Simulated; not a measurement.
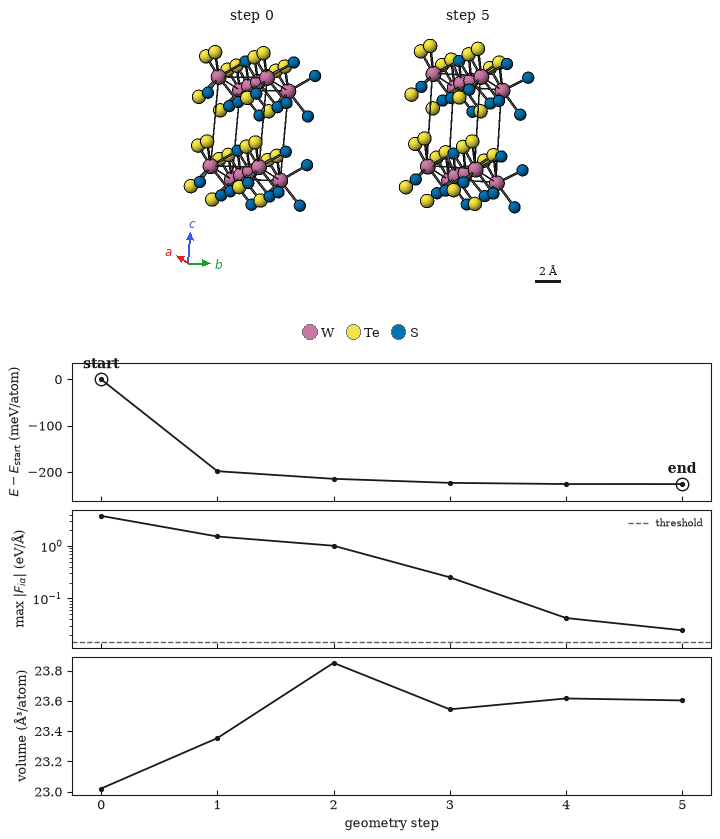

First and last geometry of a relaxation of solid TeWS (set up in P1), with the history of the run. The picture is a ball-and-stick view of the cell of the calculation, reduced to other axes, seen from a free direction. Lengths and directions refer to the drawn axes.

Case: 3 of 6 S sites taken by Te, cell and atoms relaxed.

Level of theory: DFT r2SCAN, scalar-relativistic, plane waves, PAW.

Input
```yaml
crystal:
  lattice:
    - [0.0, -5.8417552654, 0.0]
    - [5.0591084625, -2.9208776327, 0.0]
    - [0.0, -1.9472517551, 7.0104888492]
  atoms:
    - { symbol: W, position: [0.6659968983, 0.6666666667, 0.002009305] }
    - { symbol: W, position: [0.332663565, 0.3333333333, 0.002009305] }
    - { symbol: W, position: [0.9993302317, 0.0, 0.002009305] }
    - { symbol: Te, position: [0.2530028849, 0.6666666667, 0.2409913453] }
    - { symbol: S, position: [0.9196695516, 0.3333333333, 0.2409913453] }
    - { symbol: S, position: [0.5863362182, 1.0, 0.2409913453] }
    - { symbol: Te, position: [0.4123002168, 0.6666666667, 0.7630993496] }
    - { symbol: S, position: [0.0789668835, 0.3333333333, 0.7630993496] }
    - { symbol: Te, position: [0.7456335501, 1.0, 0.7630993496] }
basis:
  ecutwfc: 500
kpoints:
  mp_grid: { grid: [6, 6, 4] }
hamiltonian:
  xc: r2scan
scf:
  occupations: { method: gaussian, width: 0.02 }
output:
  forces: true
  stress: true
  eigenvalues: true
relax:
  adjacent_minimum: "off"
  f_tol: 0.015
  max_steps: 60
  cell: { stress_tol: 0.15 }
```

Run as
```bash
dft run input.yaml --threads 2 --pin off --max-ram 5120MiB --backend cpu --events-out ev --progress --plain --runs-dir out
```

> Did the run converge, and what did it change?

The run was cut off at its time limit before the relaxation converged, so the last structure is only a point on the way. After 5 geometry steps the energy has fallen by 226 meV per atom. The largest force component goes from 3.8 to 0.025 eV/Å. The pressure goes from 3.32 to −0.02 GPa. The atom that moves furthest relative to the cell is S8 (0.27 Å along [0 1 −2]). By element the largest moves are S 0.27 Å, Te 0.20 Å, W 0.13 Å. Cell: a 5.842 → 5.826 Å (−0.3 %), b 5.842 → 5.822 Å (−0.3 %), c 7.276 → 7.520 Å (+3.4 %), α 82.3° → 85.6°. Volume +2.5 %. Among the contacts that change: W1–Te4 2.569 → 2.743 Å, W1–S8 2.568 → 2.401 Å, W1–W2 3.373 → 3.208 Å, W1–Te9 2.568 → 2.729 Å. Among the angles between lasting bonds that change: W1–Te9–W2 82.1° → 75.1°, S5–W2–S6 82.1° → 88.1°, Te7–W2–Te9 82.1° → 76.3°. The space group stays P1 (No. 1). Cost: 11 min on 2 threads of Intel(R) Xeon(R) Platinum 8488C (Sapphire Rapids) (shared host), peak memory 1.5 GiB.

Limits of the set-up: without a dispersion correction the spacing of layers or molecules that only dispersion holds together is unreliable.
